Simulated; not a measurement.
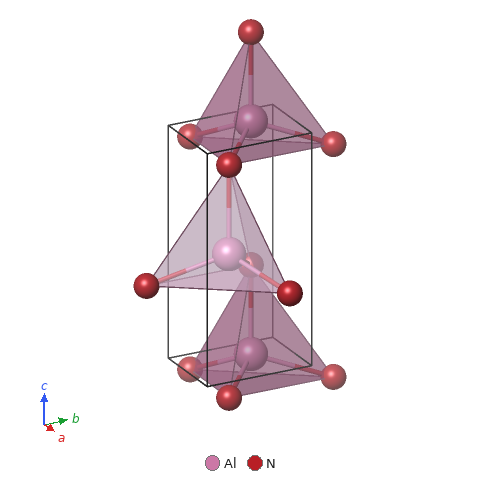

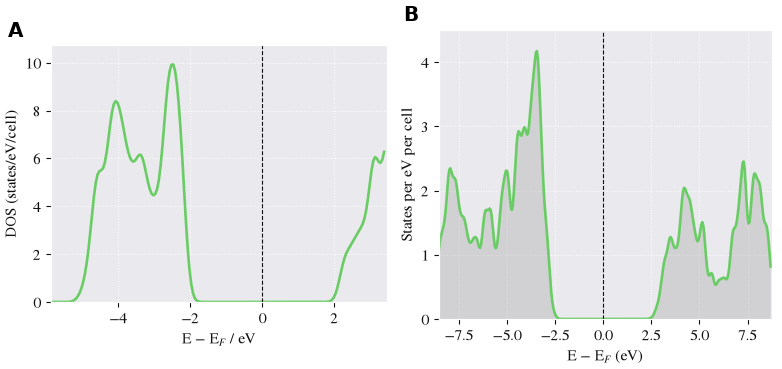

The first picture shows a structure, the second two computed total densities of states of different materials (energies from the Fermi level, put mid-gap where there is a gap; curves built from the levels of the k mesh are broadened by Gaussians of 0.3 to 0.4 eV). The structure was calculated with DFT, PBE, plane waves, PAW, no spin polarisation.

### Which plot belongs to the structure shown?

B. The structure is AlN, space group P6_3mc, 4 atoms in the cell, hydrostatic strain −4.0%, and the calculation gives a gap of 5.1 eV. The other plot: A is La$_{2}$O$_{3}$, space group P-3m1 (No. 164), 5 atoms in the cell, A-type La2O3 type (r2SCAN+rVV10, gap 4.2 eV).

Wall times: PBE single point (4 atoms), 1.4 s on 4 threads; r2SCAN+rVV10 single point (5 atoms), 24 s on 2 threads. They ran on Arm Neoverse V1. Each time covers all that its run computed. The hosts were shared with other jobs. The program was a development build.
